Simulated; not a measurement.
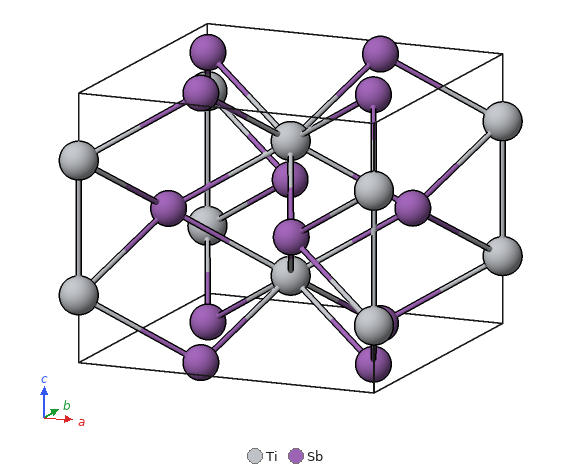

The crystal in a ball-and-stick representation, seen slightly off an axis. Lines trace the edges of the conventional unit cell. Cell: a = 6.64 Å, b = 6.64 Å, c = 5.71 Å, α = 90.00°, β = 90.00°, γ = 90.00°.

It goes back to a measured structure from the Crystallography Open Database. Earlier steps of the study, as a rule a relaxation of our own, may have changed the cell and positions, so they can lie some per cent off the listed ones. An electronic-structure calculation with the program was run on it.

### Explain the picture.

Its composition is TiSb2. It belongs to space group I4/mcm (No. 140) and has a body-centred tetragonal lattice. Counting shared atoms by their share gives 4 Ti, 8 Sb, or 12 atoms. Each Ti is bonded to eight Sb and two Ti (about 2.9 Å to Sb, 2.9 Å to Ti). The coordination shell of Sb holds four Ti and one Sb (about 2.9 Å to Ti, 2.9 Å to Sb). The bonds build a three-dimensional framework.

Method: DFT PBEsol, scalar-relativistic, plane waves, PAW; a kinetic-energy cutoff of 420 eV, k-points about 0.18 Å⁻¹ apart, Gaussian smearing of 0.1 eV, no spin polarisation.

### Does it come out as a metal, or with a gap?

A metal: bands cross the Fermi level.

### Predict the Bader charges.

Ti +0.98 e; Sb -0.49 e.

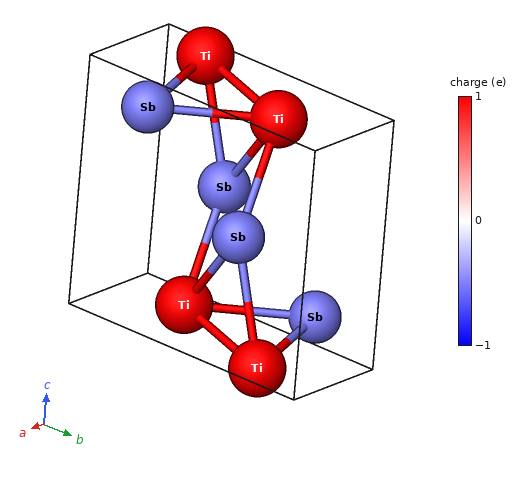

The atoms coloured by those charges. The run's cell of 6 atoms is drawn, so axes and origin can differ from the first picture.

### Do the forces and the stress vanish for this geometry?

Yes. The largest force is 0.01 eV/Å. The pressure is 0.0 GPa, close to zero.

Run time: a run of the PBEsol single point behind this (6 atoms in its input) needed 83 s of wall time on 2 threads of Arm Neoverse V1, with a peak memory of 0.89 GiB. Command: `dft run input.yaml --threads 2 --pin off --max-ram 5120MiB --backend cpu --events-out ev --progress --plain --runs-dir out`. The host was shared with other jobs. The program was a development build.
